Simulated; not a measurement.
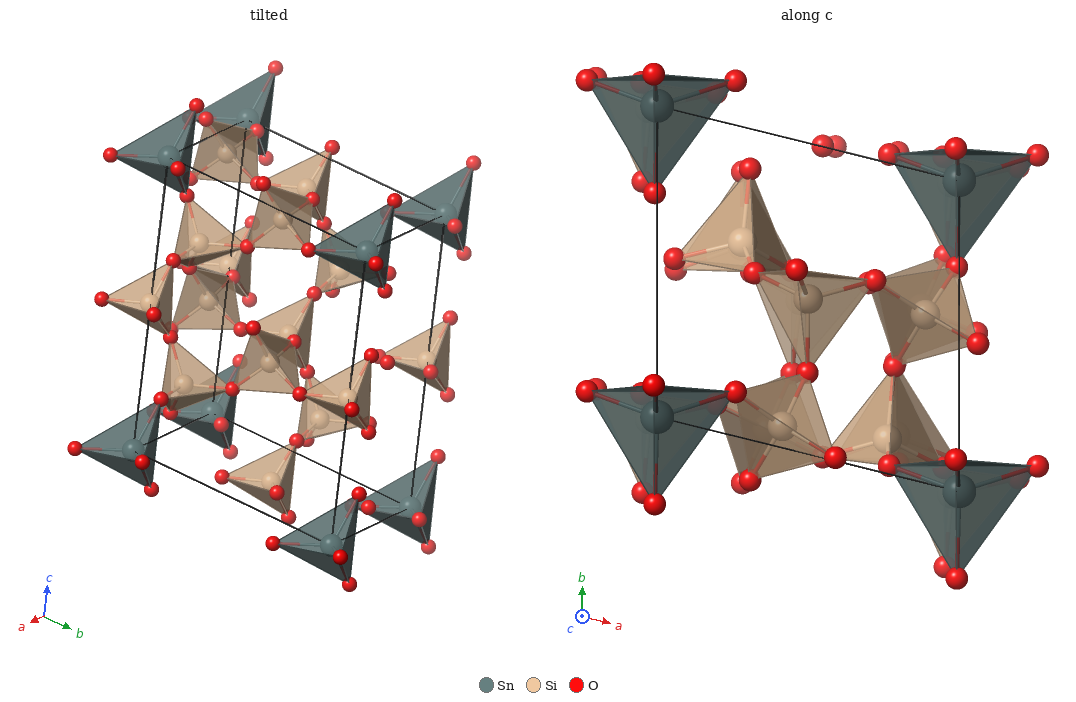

Shown here is a polyhedral view of the crystal, taken slightly off an axis and along the c axis. The lines enclose the cell (the run's own, in a reduced setting); boundary atoms appear with their images. A few atoms beyond the faces are included.

The composition is Si11SnO24.

What is the coordination of Sn?

Each Sn has four O in a distorted tetrahedral arrangement.

Give the coordination environment of Si.

Four O in a tetrahedral arrangement.

How do the bonded atoms link up through the crystal?

The bonds build a three-dimensional framework.

State the type of polyhedra and their mode of sharing.

The polyhedra are SiO4 tetrahedra and SnO4 tetrahedra; they share corners.

The initial geometry was a structure listed in the Materials Project, repeated into a supercell with a point defect put in. The atoms were relaxed in a fixed cell with the program, DFT, PBE, plane-wave PAW, scalar-relativistic.

Time and hardware: the run behind this (36 atoms in its input) took 13 min of wall time on one thread of Arm Neoverse V2. The host was shared, and the program was a development build.
